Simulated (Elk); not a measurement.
# A series of single points on As

System: As (2 atoms in the cell).
Method: Kohn-Sham DFT of a periodic cell, LDA, APW+lo converged, no spin polarisation (Elk 11.2.3 (patched build)).

The 7 runs differ only in the geometry, by an even scaling of the cell at fixed fractional positions. The structure derives from an entry of the Crystallography Open Database.

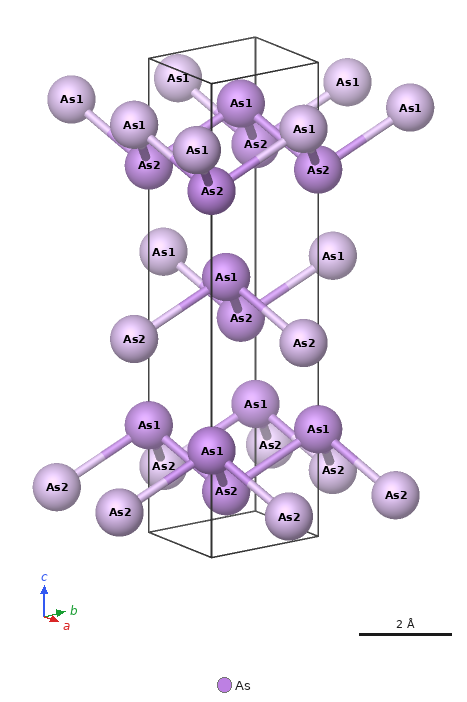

Figure 1. The structure of run 4 (ball-and-stick view of the cell 3 times as large as that of the calculation, set on its symmetry axes, seen slightly off an axis; neighbours outside the cell are drawn fainter; atoms are numbered from 1 in the order of the input). An atom can appear more than once, as a periodic image.

## Input of run 4
```
tasks
  0

xctype
  3

rgkmax
  10.0

gmaxvr
  20.0

lmaxapw
  10

lmaxo
  10

nrmtscf
  1.5

nxlo
  2

lorbcnd
  .true.

nempty
  8

epspot
  1e-06

epsengy
  1e-05

maxscl
  120

stype
  3

swidth
  0.001837466

tforce
  .true.

sppath
  './'

avec
  3.55419103459 2.05201315047 6.64061475456
  -3.55419103459 2.05201315047 6.64061475456
  0.00000000000 -4.10402630112 6.64061475456

atoms
  1
  'As.in'
  2
  0.2260000000 0.2260000000 0.2260000000   0.000 0.000 0.000
  0.7740000000 0.7740000000 0.7740000000   0.000 0.000 0.000

ngridk
  9 9 9
```

Command:
```bash
OMP_NUM_THREADS=2 elk
```

Lattice vectors (Å) and fractional positions of run 4:
```
   1.880797    1.085879    3.514062
  -1.880797    1.085879    3.514062
   0.000000   -2.171757    3.514062
As  0.226000  0.226000  0.226000
As  0.774000  0.774000  0.774000
```

Run 5 has the same physical settings and fractional positions; its lattice vectors (Å) are:
```
   1.893253    1.093070    3.537335
  -1.893253    1.093070    3.537335
   0.000000   -2.186140    3.537335
```

## Results, with one run withheld

| run | volume per atom (Å³) | free energy per atom, from the lowest run given (meV) |
| --- | --- | --- |
| 1 | 20.239 | 10.90 |
| 2 | 20.669 | 2.97 |
| 3 | 21.100 | 0.00 |
| 4 | 21.530 | 1.51 |
| 5 | 21.961 | ? |
| 6 | 22.392 | 16.25 |
| 7 | 22.822 | 28.69 |

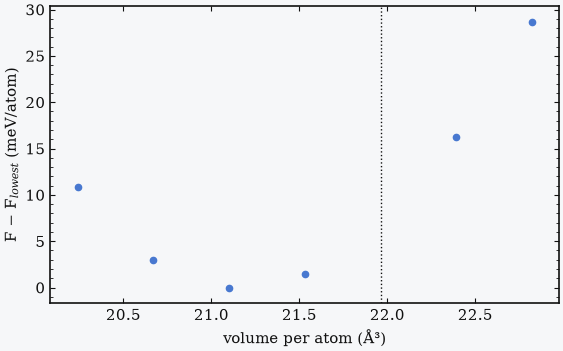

Figure 2. Free energy per atom of the runs given; the dotted line marks run 5.

Fit the runs given and predict run 5.

A cubic polynomial in V^(−2/3) (the Birch–Murnaghan form), fitted to the 6 runs given, misses them by under 0.01 meV per atom. With x = V^(−2/3) − 0.12963 Å⁻², it reads F = 0.75984 − 1502.9 x + 6.9969e+05 x² + 3.9945e+05 x³ (meV per atom). At run 5 it gives 7.06 meV per atom, and the run itself gives 7.07. The fit has its minimum at 21.163 Å³ per atom, where V d²F/dV² gives 80.6 GPa. Cell shape and fractional positions are held, so this is the stiffness under even scaling; the relaxed bulk modulus wasn't computed.

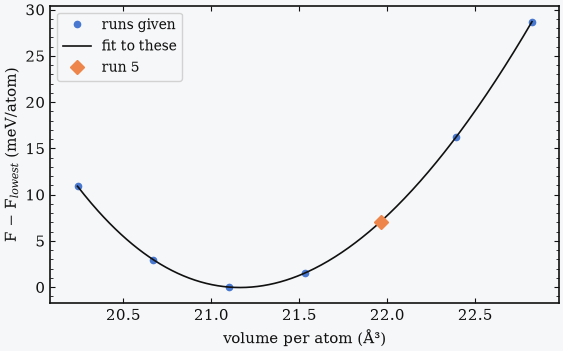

Figure 3. The fit and the withheld run.

## End of the output (run 5)
```
[...]



Charges :
 core                        :    36.00000000
 valence                     :    30.00000000
 interstitial                :    4.147741053
 muffin-tins (core leakage)
  species : 1 (As)
   atom 1                    :    30.92612947     (  0.4333479223E-03)
   atom 2                    :    30.92612947     (  0.4333479223E-03)
 total in muffin-tins        :    61.85225895
 total calculated charge     :    65.99913518
 total charge                :    66.00000000
 error                       :   0.8648225170E-03

┌──────────────────────────────┐
│ Self-consistent loop stopped │
└──────────────────────────────┘

Warning : core states of species 1 leak from the muffin-tin :   0.4333479223E-03

Wrote STATE.OUT

Forces :
 species :    1 (As)
  atom :    1
   Hellmann-Feynman          :     0.00000000    0.00000000    0.51559954
   IBS                       :    -0.00000000   -0.00000000   -0.51286679
   total force               :     0.00000000    0.00000000    0.00273275
   total magnitude           :     0.00273275
  atom :    2
   Hellmann-Feynman          :    -0.00000000   -0.00000000   -0.51559954
   IBS                       :     0.00000000    0.00000000    0.51286679
   total force               :    -0.00000000   -0.00000000   -0.00273275
   total magnitude           :     0.00273275
```

The program warns: core states of species 1 leak from the muffin-tin.

Time and hardware: 7 timed runs behind this (LDA equation of state; inputs of 2 atoms) needed 2.7 to 2.9 min of wall time each (median 2.8 min), on 2 threads of Arm Neoverse V1. The hosts were shared with other jobs.
